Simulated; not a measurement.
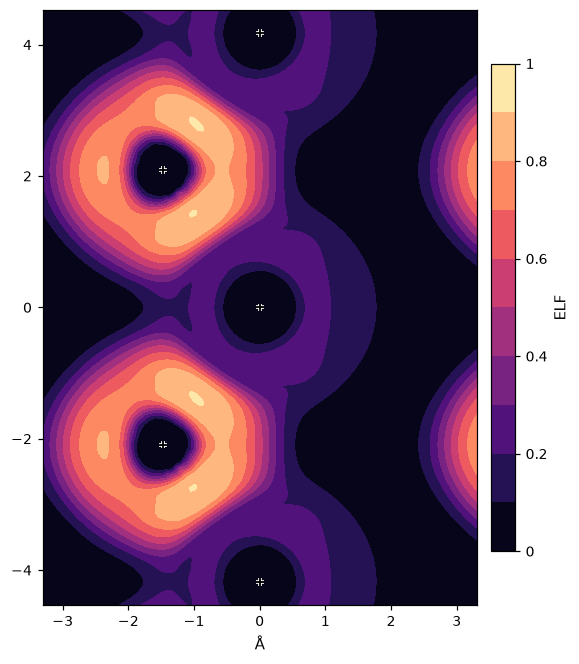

The electron localisation function on a plane through atoms (crosses mark nuclei in the plane).

Method: DFT r2SCAN, scalar-relativistic, plane waves, PAW.

Candidates:
A. Ta, a = 3.22 Å, b = 3.22 Å, c = 3.88 Å, α = 90.00°, β = 90.00°, γ = 90.00°. Space group I4/mmm; changed on purpose from its base cell (strain +0.080 along x and y, -0.080 along z, atoms carried along); computed pressure about −16 GPa in this cell; computed without spin polarisation.
B. Au, a = 2.63 Å, b = 2.63 Å, c = 2.63 Å, α = 90.00°, β = 90.00°, γ = 90.00°. Space group Pm-3m; a cell that goes back to a database of computed crystals (as listed there, or changed since), not necessarily the ambient phase; computed pressure about 16 GPa in this cell; computed without spin polarisation.
C. InP, a = 5.91 Å, b = 5.91 Å, c = 5.91 Å, α = 90.00°, β = 90.00°, γ = 90.00°. Space group F-43m.

Which system is this?

Answer. Candidate C: InP on the (011) plane of the conventional cell, which holds In and P. In–P (2.56 Å): the ELF peaks at about 0.90 in the valence shell of P, 0.8 Å from its nucleus, and is about 0.55 at the midpoint.

Run times: 3 timed runs behind this (r2SCAN single point) took 14 to 47 s of wall time each, on one thread of Intel Xeon at 2.5 GHz (Skylake/Cascade Lake). Launch command: `dft run input.yaml --threads 1 --pin off --max-ram 2560MiB --backend cpu --events-out ev --progress --plain --runs-dir out`. The hosts were shared, and the program was a development build.
